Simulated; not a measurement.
HfS$_{3}$: several calculations on one system

**1. Relaxation**

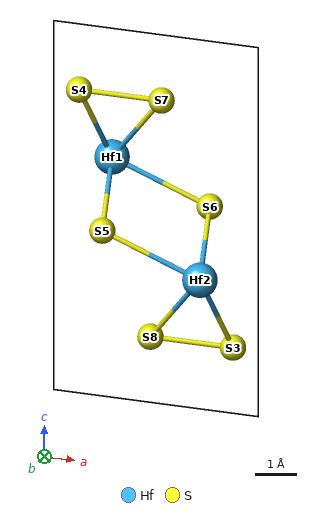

Solid HfS$_{3}$ (set up in P2_1/m), before the relaxation. Style: ball-and-stick. Shown: the cell of the calculation, along the b axis.

Method: DFT PBEsol, scalar-relativistic, plane waves, PAW.

The input:
```yaml
crystal:
  lattice:
    - [5.1340115123, 0.0, 0.0]
    - [0.0, 3.59888445, 0.0]
    - [-1.205881944, 0.0, 9.0894540011]
  atoms:
    - { symbol: Hf, position: [0.28558485, 0.75, 0.65135954] }
    - { symbol: Hf, position: [0.71441515, 0.25, 0.34864046] }
    - { symbol: S, position: [0.87572904, 0.75, 0.17818478] }
    - { symbol: S, position: [0.12427096, 0.25, 0.82181522] }
    - { symbol: S, position: [0.23770236, 0.25, 0.44809899] }
    - { symbol: S, position: [0.76229764, 0.75, 0.55190101] }
    - { symbol: S, position: [0.52715722, 0.25, 0.82195145] }
    - { symbol: S, position: [0.47284278, 0.75, 0.17804855] }
basis:
  ecutwfc: 420
kpoints:
  mp_grid: { grid: [6, 8, 4] }
hamiltonian:
  xc: pbesol
scf:
  occupations: { method: gaussian, width: 0.02 }
output:
  forces: true
  stress: true
  eigenvalues: true
relax:
  adjacent_minimum: "off"
  f_tol: 0.005
  max_steps: 80
  cell: { stress_tol: 0.05 }
```

Launched with:
```bash
dft run input.yaml --threads 2 --pin off --max-ram 5120MiB --backend cpu --events-out ev --progress --plain --runs-dir out
```

> Predict the outcome.

Over 4 accepted moves (6 points after the start) the energy falls by 5.7 meV per atom. The largest force component goes from 0.32 to 0.0031 eV/Å. The pressure goes from −1.53 to 0.00 GPa. The line search rejected the trial step at point 1 of the run, counted from 0. The SCF was repeated once at an unchanged geometry on a basis and grid sized afresh for the cell, which shifted the energy by 0.1 meV per atom at most. The largest moves relative to the cell, 0.054 Å, are those of S3 and S4. S3 goes roughly along [3 0 −1]. Largest moves by element: S 0.054 Å, Hf 0.015 Å. The drawn cell changes as follows: a 5.134 → 5.039 Å (−1.9 %), b 3.599 → 3.568 Å (−0.9 %), c 9.169 → 9.079 Å (−1.0 %), β 97.6° → 97.1°; the volume changes by −3.5 %. Among the contacts that change: Hf1–S6 2.721 → 2.673 Å, S3–S8 2.068 → 2.092 Å, Hf1–S4 2.590 → 2.578 Å, Hf1–S5 2.579 → 2.574 Å. The space group stays P2_1/m (No. 11).

After the run, drawn alike:

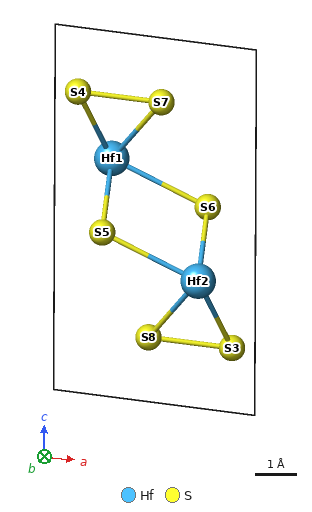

Limits of the set-up: without a dispersion correction the spacing of layers or molecules that only dispersion holds together is unreliable.

**2. Scan**

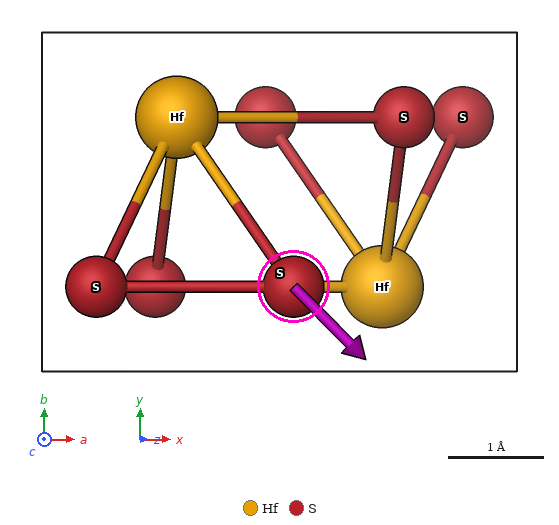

A crystal of HfS3 (P2_1/m): S7 (one in each cell of 8 atoms) is moved along Cartesian [1 -1 0], all else fixed. The picture shows the reference cell. The purple arrows give the direction of positive displacement. The ringed atoms are those of the scanned coordinate. Style: ball-and-stick. Shown: the cell of the calculation, along the c axis.

The calculation used DFT PBEsol, scalar-relativistic, plane waves, PAW. Set-up: plane-wave cutoff 420 eV; k-point mesh 6 × 8 × 4; occupations gaussian; smearing width 0.05 eV; no spin polarisation. Energies (free energies at the smearing named) are counted from the relaxed crystal.

```
CELL_PARAMETERS angstrom
5.03894 0.00000 0.01776
0.00000 3.56800 0.00000
-1.15211 0.00000 9.00592
ATOMIC_POSITIONS crystal
Hf 0.28388 0.75000 0.65263
Hf 0.71612 0.25000 0.34737
S 0.88567 0.75000 0.17656
S 0.11433 0.25000 0.82344
S 0.23816 0.25000 0.44667
S 0.76184 0.75000 0.55333
S 0.52946 0.25000 0.82375
S 0.47054 0.75000 0.17625
```

### Predict the energy profile (the displacement: −0.20, −0.16, −0.12, −0.04, 0.00, 0.08, 0.16, 0.20 Å).

```tsv
displacement (Å)	E − E(ref) (meV/cell)
−0.20	234.4
−0.16	144.9
−0.12	78.6
−0.04	8.1
0.00	0.0
0.08	28.4
0.16	104.0
0.20	155.0
```

The lowest computed point lies at the displacement 0.00 Å (0.0 meV/cell). At the ends of the scan the energy is 234.4 meV/cell (−0.20 Å) and 155.0 meV/cell (0.20 Å). A fit over the points gives a curvature at zero of about 9.7 eV/Å². The well is lopsided: at ±0.20 Å the energy is 1.5 times higher on the negative side. At the highest point the shortest interatomic distance is 1.96 Å, against 2.09 Å in the reference. The distortion takes the space group from P2_1/m to P1.

As a plot:

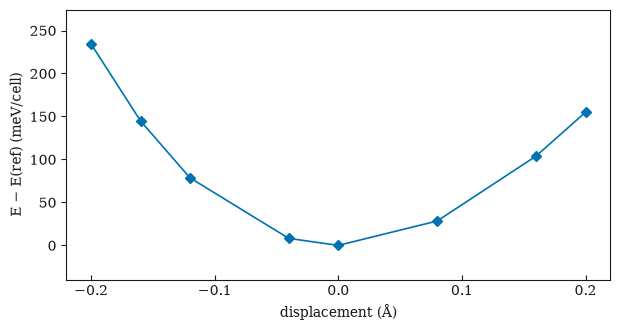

Limits of the set-up: without a dispersion correction the spacing of layers or molecules that only dispersion holds together is unreliable.

**3. Scan**

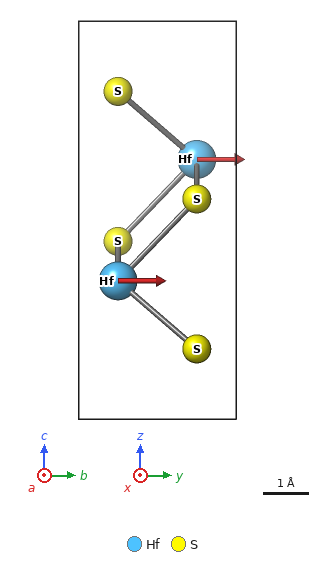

Energy scan for a crystal of HfS3 (P2_1/m), in which the whole Hf sublattice is shifted rigidly, along Cartesian [0 1 0], all else fixed. The picture shows the reference cell. The red arrows give the direction of positive displacement. Style: ball-and-stick. Shown: the cell of the calculation, along the a axis.

Method: DFT PBEsol, scalar-relativistic, plane waves, PAW. Set-up: plane-wave cutoff 420 eV; k-point mesh 6 × 8 × 4; occupations gaussian; smearing width 0.05 eV; no spin polarisation. Energies (free energies at the smearing named) are counted from the relaxed crystal.

Input
```yaml
crystal:
  lattice:
    - [5.0389387054, 0.0, 0.0177600529]
    - [0.0, 3.5680042011, 0.0]
    - [-1.152108055, 0.0, 9.0059163061]
  atoms:
    - { symbol: Hf, position: [0.2838760623, 0.75, 0.6526329079] }
    - { symbol: Hf, position: [0.7161239377, 0.25, 0.3473670921] }
    - { symbol: S, position: [0.88567241, 0.75, 0.1765573108] }
    - { symbol: S, position: [0.11432759, 0.25, 0.8234426892] }
    - { symbol: S, position: [0.2381557431, 0.25, 0.446670725] }
    - { symbol: S, position: [0.7618442569, 0.75, 0.553329275] }
    - { symbol: S, position: [0.5294644447, 0.25, 0.8237465051] }
    - { symbol: S, position: [0.4705355553, 0.75, 0.1762534949] }
basis:
  ecutwfc: 420
kpoints:
  mp_grid: { grid: [6, 8, 4] }
hamiltonian:
  xc: pbesol
scf:
  occupations: { method: gaussian, width: 0.05 }
output:
  forces: true
  stress: true
  eigenvalues: true
  write_density: true
  write_potential: true
  elf: true
  volumetric_format: npy
```

Run as
```bash
dft run input.yaml --threads 2 --pin off --max-ram 5120MiB --backend cpu --events-out ev --progress --plain --runs-dir out
```

Give the energy at each point (the displacement: −0.5000, −0.3750, −0.2500, −0.1250, 0.0000, 0.1250, 0.1875, 0.2500, 0.3125, 0.3750, 0.4375, 0.5000 Å).

Answer.
```tsv
displacement (Å)	ΔE (eV/cell)
−0.5000	3.02
−0.3750	1.63
−0.2500	0.69
−0.1250	0.17
0.0000	0.00
0.1250	0.17
0.1875	0.38
0.2500	0.69
0.3125	1.10
0.3750	1.63
0.4375	2.26
0.5000	3.02
```

Points that are alike by symmetry were computed once.

Of the computed points the lowest is at the displacement 0.00 Å, 0.00 eV/cell. At the ends of the scan the energy is 3.02 eV/cell (−0.50 Å) and 3.02 eV/cell (0.50 Å). A fit over the points gives a curvature at zero of about 22 eV/Å² per cell. The well is symmetric. The distortion takes the space group from P2_1/m to P2_1.

Limits of the set-up: without a dispersion correction the spacing of layers or molecules that only dispersion holds together is unreliable.

Time and hardware: 15 of the runs behind this (PBEsol single point; inputs of 8 atoms) took 25 to 62 s of wall time each (median 42 s), on 2 threads of Arm Neoverse V1. The hosts were shared, so the times are rough. The program was a development build.
